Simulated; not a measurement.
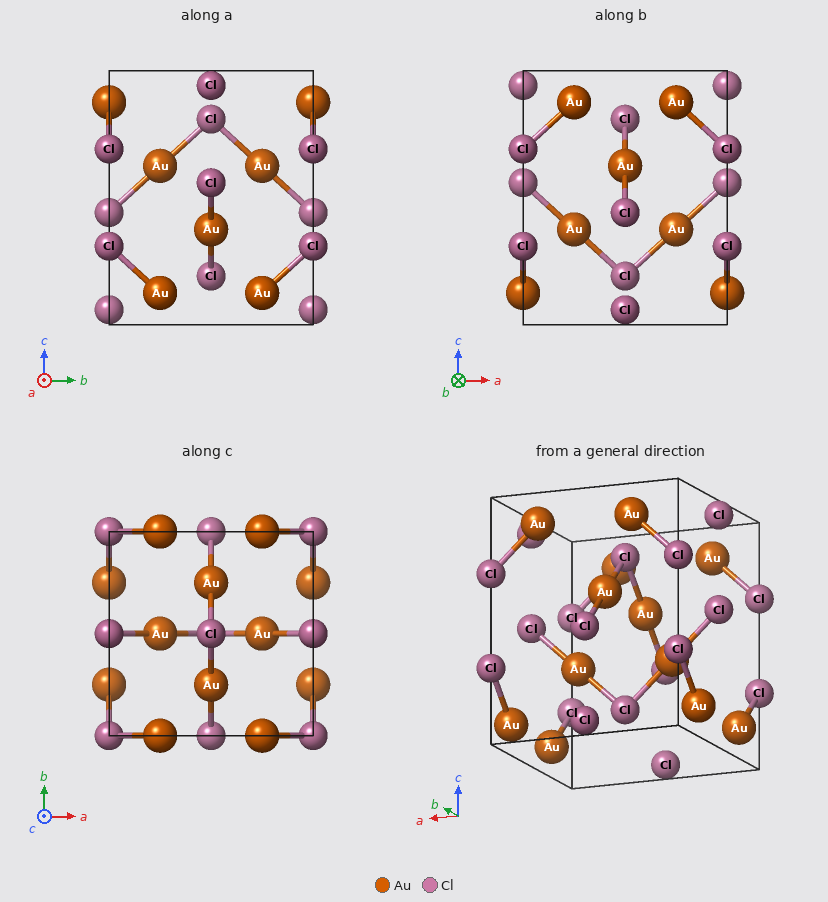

Shown here is a ball-and-stick view of the crystal, taken along the a axis, along the b axis, along the c axis and from a general direction. The lines enclose the conventional unit cell; boundary atoms appear with their images.

Determine the stoichiometry.

AuCl. The cell holds 8 Au, 8 Cl, counting shared atoms by their share.

Lattice type?

Body-centred tetragonal.

What are the neighbours of Au?

Each Au has two Cl in a linear arrangement.

The starting point was a structure listed in the Materials Project. This is the structure after a relaxation with DFT PBE+D3(BJ), scalar-relativistic, plane waves, PAW.

Cost: the PBE+D3(BJ) cell relaxation behind this (8 atoms in its input) took 39 s of wall time on 4 threads of Arm Neoverse V1, with a peak memory of 0.77 GiB. The host was shared with other jobs. The program was a development build.
